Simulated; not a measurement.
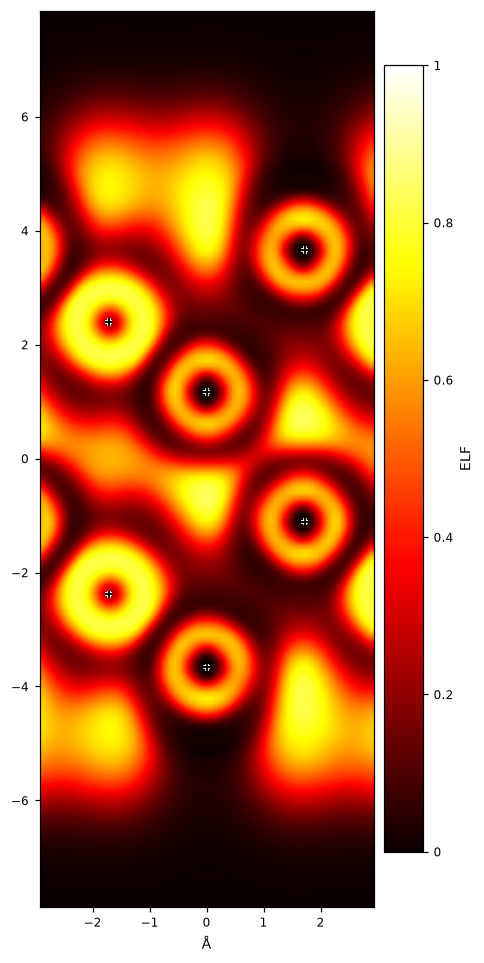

The electron localisation function on a plane through atoms (crosses mark nuclei in the plane).

The calculation used DFT PBE, scalar-relativistic, plane waves, PAW.

Candidates:
A. CoO, a = 3.02 Å, b = 3.02 Å, c = 4.21 Å, α = 90.00°, β = 90.00°, γ = 90.00°. Space group I4/mmm; spin-polarised.
B. Ti2O (slab), a = 2.98 Å, b = 2.98 Å, c = 24.36 Å, α = 90.00°, β = 90.00°, γ = 120.00°. Relaxed with some atoms held in place (force components of up to 0.4 eV/Å remain on those); computed without spin polarisation.

Which system is this?

Candidate B: Ti2O on the (110) plane of the calculation cell, a cut from vacuum to vacuum, which holds Ti and O. Ti–O (2.12 Å): the ELF peaks at about 0.80 in the valence shell of O, 0.6 Å from its nucleus, and is about 0.10 at the midpoint: no shared electron pair shows on this line. Ti–Ti (2.85 Å): the ELF is about 0.30 at the midpoint: no localised pair shows between them.

Wall times: PBE relaxation (6 atoms), 31 s on 2 threads of AMD EPYC 7R43 (Zen 3); PBE cell relaxation (2 atoms), 87 s on one thread of Intel Xeon Platinum 8259CL (Skylake/Cascade Lake). The times give a sense of scale, and aren't a controlled comparison. The hosts were shared, and the program was a development build.
